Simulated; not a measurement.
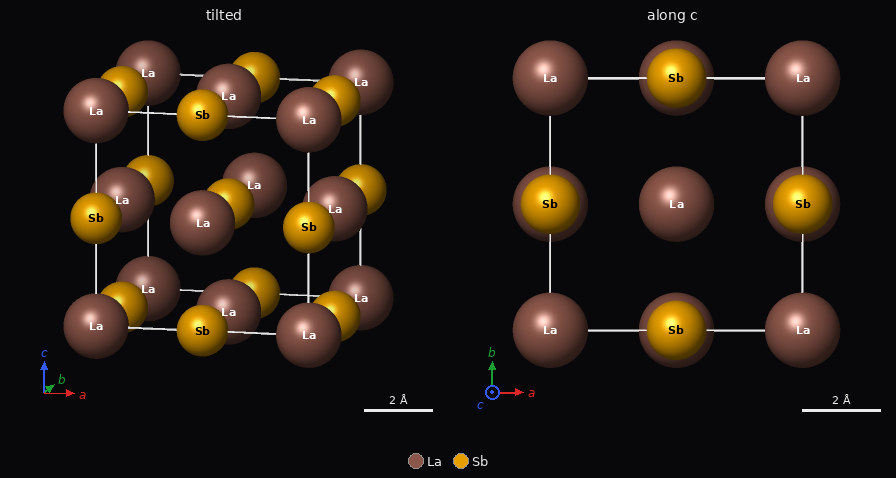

Structure drawing (spheres-only), viewed slightly off an axis and along the c axis. Thin lines show the conventional unit cell, with boundary atoms drawn in all their periodic places.

Question: Work out the formula from the picture.

Answer: LaSb. The cell holds 4 La, 4 Sb, counting shared atoms by their share.

Question: Give the crystal system and centring.

Answer: Face-centred cubic.

Question: State the space group and its number.

Answer: Fm-3m (No. 225), with La on 4a and Sb on 4b.

Question: Which known structure type is this?

Answer: Rock salt (NaCl type).

The geometry is that of a structure as deposited in the Crystallography Open Database, scaled to 99.6 % of the listed volume, without relaxation. It was run through an electronic-structure code as a DFT input.

Timing: the run behind this (2 atoms in its input) took 11 s (wall time) on one thread (processor not recorded). The program was a development build.
